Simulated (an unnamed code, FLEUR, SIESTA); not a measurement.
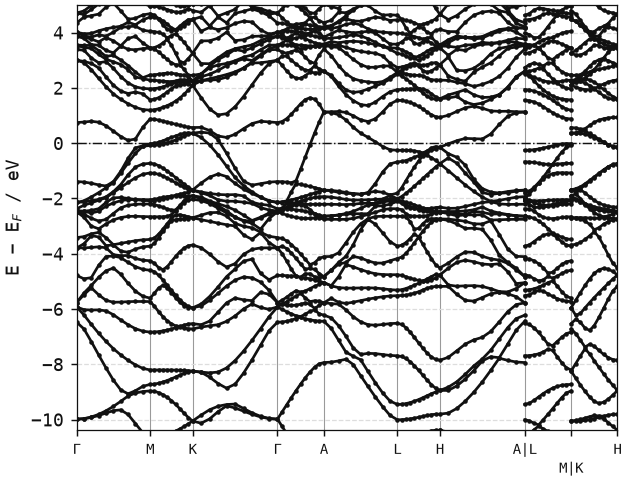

Band structure. Energies are counted from the Fermi level.

> Which system does the plot belong to?
A. TaSi₂, space group P6_422 (No. 181), 9 atoms in the cell (a = 4.784 Å, c = 6.570 Å (hexagonal axes)); LDA
B. Ni, space group P2_1/m (No. 11), close to Cmcm, 2 atoms in the cell (a = 2.45 Å, b = 2.41 Å, c = 4.07 Å, α = 90.00°, β = 90.00°, γ = 118.27°); PBEsol
C. bcc Sn, space group Im-3m (No. 229), 1 atom in the primitive cell (cubic a = 3.789 Å); PBEsol
D. SiS₂, space group I-42d (No. 122), 6 atoms in the primitive cell (a = 5.559 Å, c = 8.674 Å (tetragonal axes)); PBEsol

A. A metal: 2 bands cross the Fermi level along this path. A hexagonal (primitive) lattice: the path Γ–M–K–Γ–A–L–H–A|L–M|K–H runs through the special points of its Brillouin zone.

Method: LDA, unnamed-code PAW, no spin polarisation, no spin-orbit coupling, 7×7×4 k mesh, 420 eV cutoff, Fermi-Dirac smearing of 0.05 eV (unnamed code).

Spin-orbit coupling is left out, which matters for Ta. The PAW data sets were made with another functional. The cell is at −6 GPa in this functional. Bands are joined in order of energy, so crossings between the computed points show as kinks or gaps.

Wall time of the runs: PBEsol band structure in the unnamed code (2 atoms), 12 s on 2 threads; LDA band structure in the unnamed code (9 atoms), 23 s on 4 threads. They ran on AMD EPYC (Zen 3) or Arm Neoverse V2. Each time covers all that its run computed. The hosts were shared, and the unnamed code was a development build.
